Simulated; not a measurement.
Cell and atoms:

```
Al Au
1.0
     6.00000    0.00000    0.00000
     0.00000    6.00000    0.00000
     0.00000    0.00000    6.00000
Al Au
8 4
Direct
  0.25000 0.75000 0.75000
  0.25000 0.25000 0.75000
  0.25000 0.25000 0.25000
  0.25000 0.75000 0.25000
  0.75000 0.75000 0.25000
  0.75000 0.25000 0.25000
  0.75000 0.25000 0.75000
  0.75000 0.75000 0.75000
  0.00000 0.00000 0.00000
  0.00000 0.50000 0.50000
  0.50000 0.00000 0.50000
  0.50000 0.50000 0.00000
```

Say what kind of structure these coordinates give.

The solid is Al2Au. Space group: Fm-3m (No. 225). Lattice: face-centred cubic. The prototype is fluorite (CaF₂ type). With Z = 4, the cell contains 8 Al, 4 Au. The neighbours of Al are four Au in a tetrahedral arrangement at 2.60 Å. The neighbours of Au are eight Al in a cubic arrangement at 2.60 Å. The bonds build a three-dimensional framework.

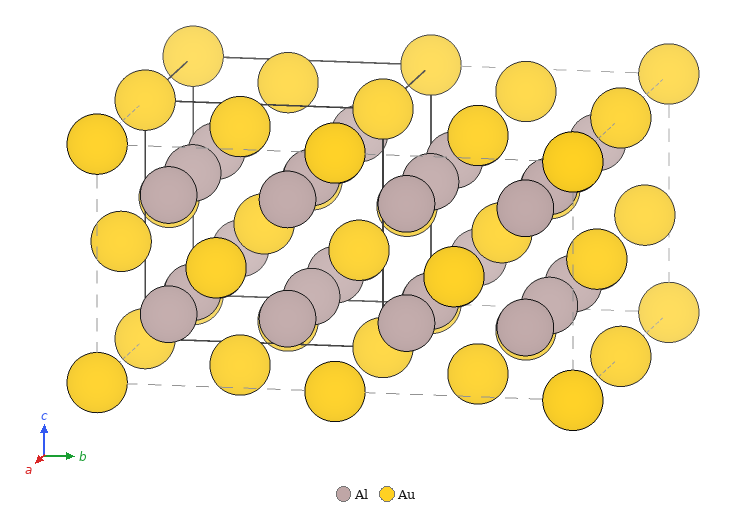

A spheres-only rendering, viewed slightly off an axis. The solid frame is a single conventional unit cell within a 2×2×1 block.

Its origin is a structure as deposited in the Crystallography Open Database. Earlier steps of the study may have refined or changed the cell and positions. It went into a calculation with the program.

Run time: the run behind this (3 atoms in its input) needed 28 s of wall time on one thread (processor not recorded). The program was a development build.
